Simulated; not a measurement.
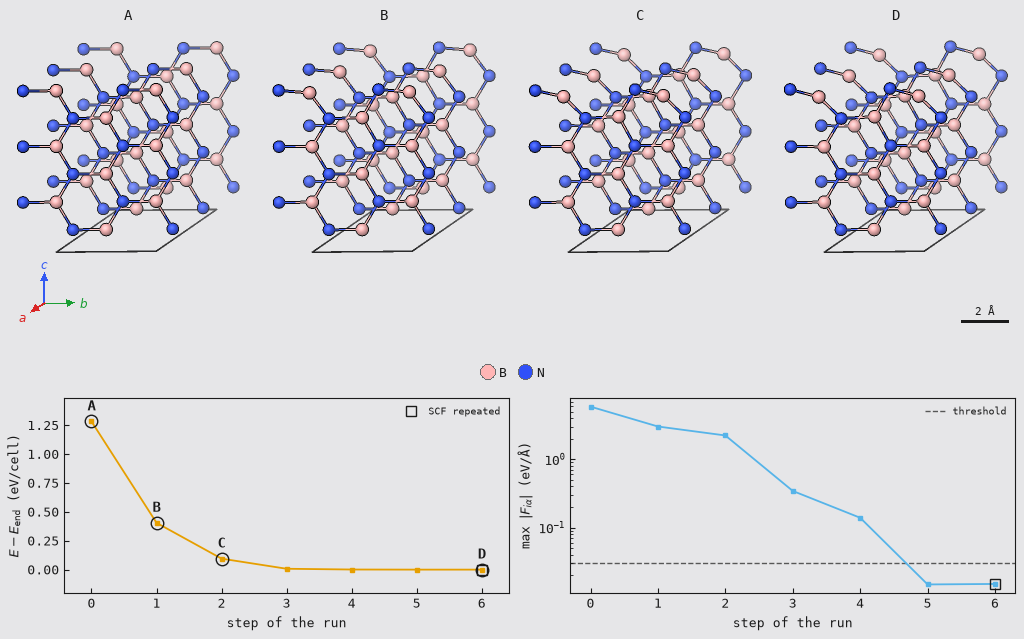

Frames of a constrained relaxation of a slab of composition BN (cut from the R3m phase), marked on the history of the run. The picture is a ball-and-stick view of the 2 × 1 repeat of the cell, outlined in the plane, without the vacuum, seen slightly off an axis.

Case: clean slab, lower half held. The slab is the (1 1 0) face of BN. 6 atoms are held fixed.

These are results of DFT PBEsol, scalar-relativistic, plane waves, PAW, not measurements. (plane-wave cutoff 420 eV; k-point mesh 8 × 7 × 1; occupations gaussian; smearing width 0.05 eV; no spin polarisation; dipole correction; atoms relaxed in a fixed cell; force threshold 0.03 eV/Å; at most 70 steps)

Describe the path.

Answer. The atom that moves furthest is a B atom (0.37 Å at 40° to the normal (−c side)). Largest moves by element: B 0.37 Å, N 0.09 Å. The lattice vectors keep their values. Some distances before and after: B–B 2.504 → 2.117 Å, B–N 1.446 → 1.301 Å, B–N 1.446 → 1.379 Å, B–N 1.446 → 1.486 Å. Among the angles between lasting bonds that change: N–B–N 120.0° → 150.8°, B–N–B 120.0° → 101.7°, B–N–B 120.0° → 104.8°. Over 5 accepted moves (6 points after the start) the energy falls by 1.283 eV per cell of the calculation. Largest force component left free by the constraints: 5.9 eV/Å at the start, 0.015 eV/Å at the end. 1 step only repeated the SCF at the same geometry. Cost: 3.1 min on 1 thread of Intel(R) Xeon(R) Platinum 8488C (Sapphire Rapids), with other jobs on the host, peak memory 0.69 GiB. From step 0 to 1: a B atom moves most (0.17 Å), energy −0.878 eV per cell of the calculation. From step 1 to 2: a B atom moves most (0.20 Å), energy −0.310 eV per cell of the calculation. From step 2 to 6: an N atom moves most (0.07 Å), energy −95.0 meV per cell of the calculation.
